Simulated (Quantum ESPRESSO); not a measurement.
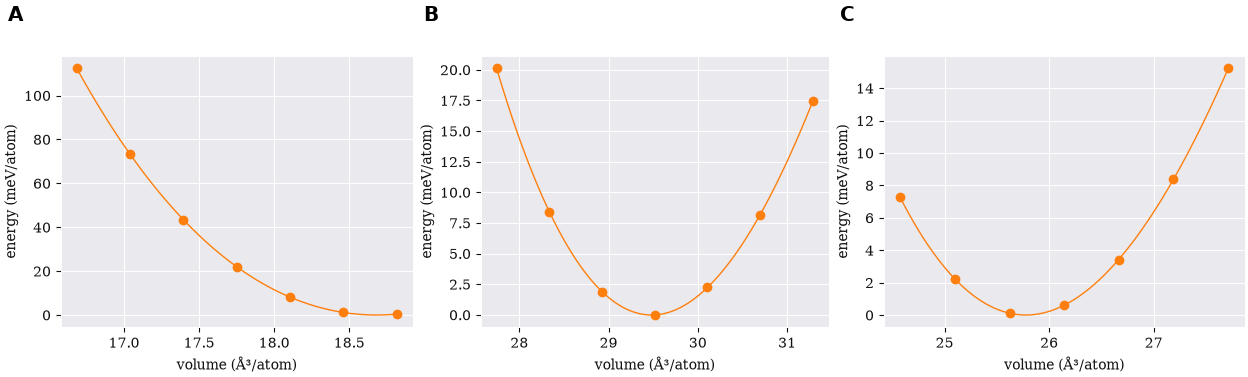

Each panel shows the energy against volume for one of these solids: In, I4/mmm (No. 139); MoS₂, R-3m (No. 166); SiTe₂, P-3m1 (No. 164).

Calculation (Quantum ESPRESSO 7.5): plane-wave DFT, no spin polarisation; energies at scaled volumes of the given cell, shape and fractions fixed, counted from the fit's minimum, third-order Birch-Murnaghan fit. Level: r2SCAN.

> Match the panels to the solids.

A is MoS₂ (energy from 0 meV/atom to 112 meV/atom, V0 18.68 Å³/atom, B0 138 GPa); B is SiTe₂ (energy from 0.00 meV/atom to 20.12 meV/atom, V0 29.48 Å³/atom, B0 56.4 GPa); C is In (energy from 0.12 meV/atom to 15.23 meV/atom, V0 25.78 Å³/atom, B0 38.1 GPa).

For In, limits of the calculation: coarse k mesh; potentials made for another functional; the atomic fractions, and in a volume scan the shape, are frozen while scaling, which makes layered, chain and framework solids too stiff.

For MoS₂, limits of the calculation: coarse k mesh; potentials made for another functional; the atomic fractions, and in a volume scan the shape, are frozen while scaling, which makes layered, chain and framework solids too stiff.

For SiTe₂, limits of the calculation: potentials made for another functional; the atomic fractions, and in a volume scan the shape, are frozen while scaling, which makes layered, chain and framework solids too stiff.

Timing: 3 timed runs behind this (r2SCAN equation of state) took 11 to 30 min of wall time each, on 2 MPI ranks of various AMD EPYC, Arm Neoverse and Intel Xeon processors. Launch command: `OMP_NUM_THREADS=1 mpirun -n 2 pw.x -nk 2 -in pw.in > pw.out`. The hosts were shared with other jobs, which can slow a run.
